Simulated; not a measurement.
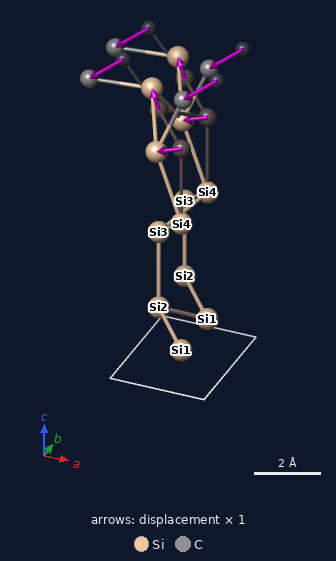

This is a constrained relaxation of a slab of composition Si6C (cut from the P6_3/mmc phase). The starting structure is drawn faded, the final one solid; purple arrows show the displacements, at their true length.

A ball-and-stick model of the 1 × 2 repeat of the cell, outlined in the plane, without the vacuum, seen slightly off an axis.

Case: C put at a bridge Si-Si site. The slab is the (0 0 1) face of Si with C on it. 3 atoms are held fixed.

Method: DFT PBEsol, scalar-relativistic, plane waves, PAW. Set-up: plane-wave cutoff 420 eV; k-point mesh 9 × 9 × 1; occupations gaussian; smearing width 0.05 eV; collinear spin; dipole correction; atoms relaxed in a fixed cell; force threshold 0.03 eV/Å; at most 70 steps.

What happened in the run?

Answer. The atom that moves furthest is the C atom (1.24 Å at 58° to the normal (−c side)). By element the largest moves are C 1.24 Å, Si 0.78 Å. The lattice vectors keep their values. Among the contacts that change: C–Si 3.293 → 2.356 Å, Si–Si 2.308 → 3.142 Å, C–Si 2.453 → 1.863 Å, Si–Si 2.308 → 2.474 Å. New near contacts form, among them: C–Si (2.45 → 1.86 Å). Near contacts open, among them: Si–Si (2.31 → 3.14 Å). Among the angles between lasting bonds that change: Si–Si–Si 106.9° → 129.4°, Si–Si–Si 109.0° → 129.5°, Si–Si–C 121.1° → 106.0°. Over 9 geometry steps the energy falls by 1.960 eV per cell of the calculation. Largest force component left free by the constraints: 1.9 eV/Å at the start, 0.011 eV/Å at the end. The run may lie on a higher electronic state than the lowest, so the end point isn't shown to be the ground-state structure. The run took 18 min on 2 threads of Intel(R) Xeon(R) Processor @ 2.50GHz (Skylake/Cascade Lake), with other jobs on the host, peak memory 1.1 GiB.

Limits of the set-up: the periodic images lie only 3.8 Å apart, so the values are limited by the cell's size.
